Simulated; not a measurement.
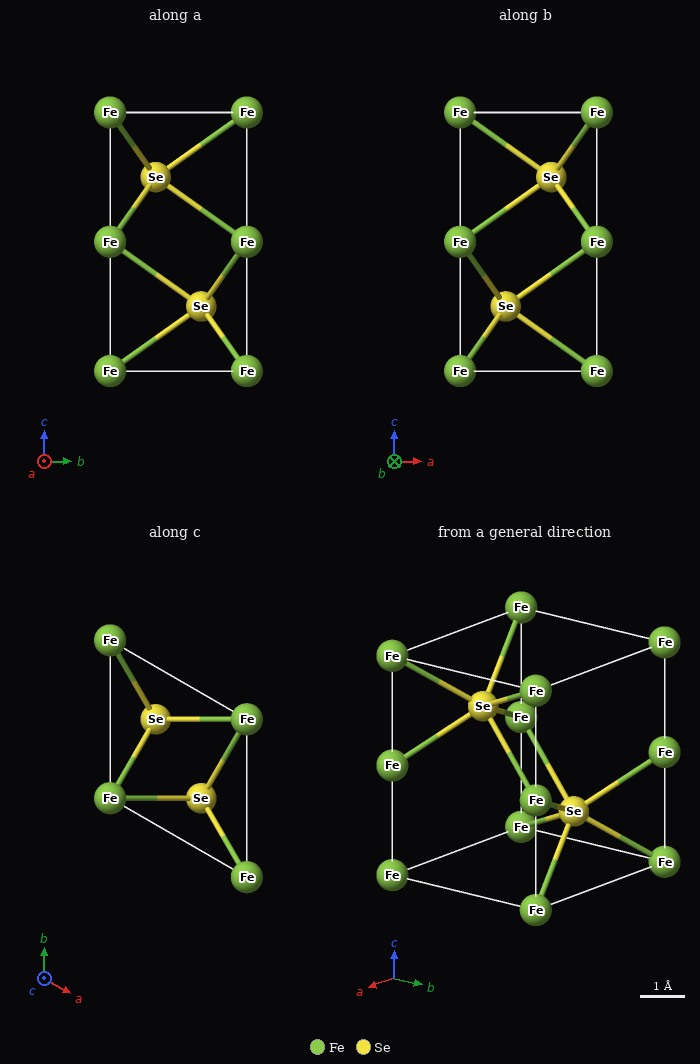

Ball-and-stick representation of a periodic structure, projected along the a axis, along the b axis, along the c axis and from a general direction. The conventional unit cell is outlined; an atom on or near a face, edge or corner is repeated at each equivalent position.

The cell is given by a = 3.637 Å, b = 3.637 Å, c = 5.958 Å, α = 90.00°, β = 90.00°, γ = 120.00°.

> Determine the stoichiometry.

FeSe. The cell holds 2 Fe, 2 Se, counting shared atoms by their share.

> Give the space group.

P6_3/mmc (No. 194), with Fe on 2a and Se on 2c.

> Which textbook structure type do you recognise?

Nickel arsenide (NiAs) type.

> To which atoms is each Se bonded?

Six Fe in a distorted trigonal prismatic arrangement at about 2.6 Å.

Its origin is a structure as deposited in the Crystallography Open Database. Earlier steps of the study may have refined or changed the cell and positions. It was run through an electronic-structure code as a DFT input.

Timing: the PBE single point behind this (4 atoms in its input) took 73 s of wall time on one thread of Arm Neoverse V1. Command: `dft run input.yaml --threads 1 --pin off --max-ram 2560MiB --backend cpu --events-out ev --progress --plain --runs-dir out`. The host was shared with other jobs. The program was a development build.
